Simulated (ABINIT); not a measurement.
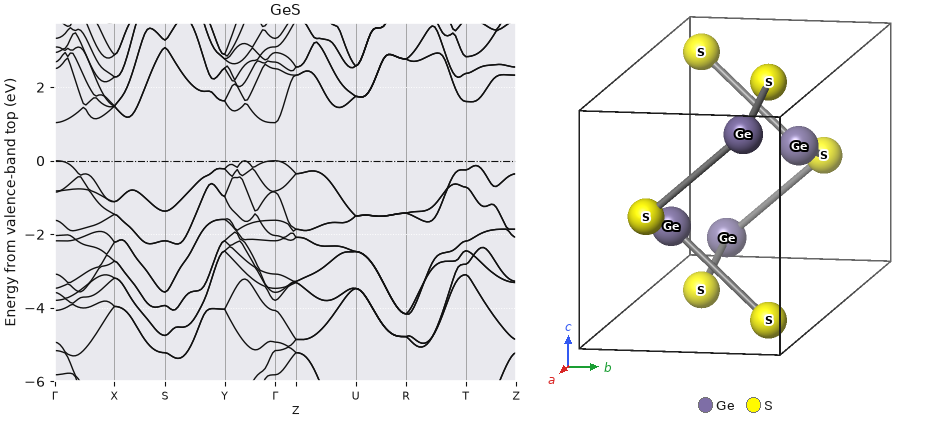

Band structure, beside the structure. Energies are counted from the top of the valence band. The path runs straight from each named point to the next.

System: GeS, space group Pnma, 8 atoms in the cell.

```
Ge S
1.0
    10.48100    0.00000    0.00000
     0.00000    3.64600    0.00000
     0.00000    0.00000    4.29900
Ge S
4 4
Direct
  0.87790 0.75000 0.87230
  0.62210 0.25000 0.37230
  0.37790 0.75000 0.62770
  0.12210 0.25000 0.12770
  0.15050 0.75000 0.49770
  0.34950 0.25000 0.99770
  0.65050 0.75000 0.00230
  0.84950 0.25000 0.50230
```

Level of theory: LDA, JTH PAW LDA v2.0, no spin polarisation, no spin-orbit coupling, 3×6×5 k mesh, 599 eV cutoff, Fermi-Dirac smearing of 0.05 eV; code ABINIT.

**Metal, semiconductor or insulator, and what is the gap?**

The bands leave a gap. The gap along this path is 1.04 eV and direct: both edges lie at Γ.

**How many bands meet at the valence-band top?**

The top valence level at Γ is a single band, not degenerate (spin aside).

**What are the direct gaps at Z, X and R?**

The direct gaps are 2.68 eV at Z, 2.60 eV at X and 4.19 eV at R.

**How much do the top valence band and the lowest conduction band disperse along the path?**

The top valence band spans 1.5 eV and the lowest conduction band 2.0 eV.

Spin-orbit coupling is left out, which matters for Ge. LDA, GGA and most meta-GGA functionals understate gaps. In reduced coordinates of the cell that was run, X is (0, 0.5, 0), S is (0, 0.5, 0.5), Y is (0, 0, 0.5), Z is (0.5, 0, 0), U is (0.5, 0.5, 0), R is (0.5, 0.5, 0.5) and T is (0.5, 0, 0.5).

The LDA band structure behind this (8 atoms in its input) took 40 min of wall time on one thread of Arm Neoverse V1. The command was `abinit run.abi > log 2>&1`. The host was shared, so the time is rough.
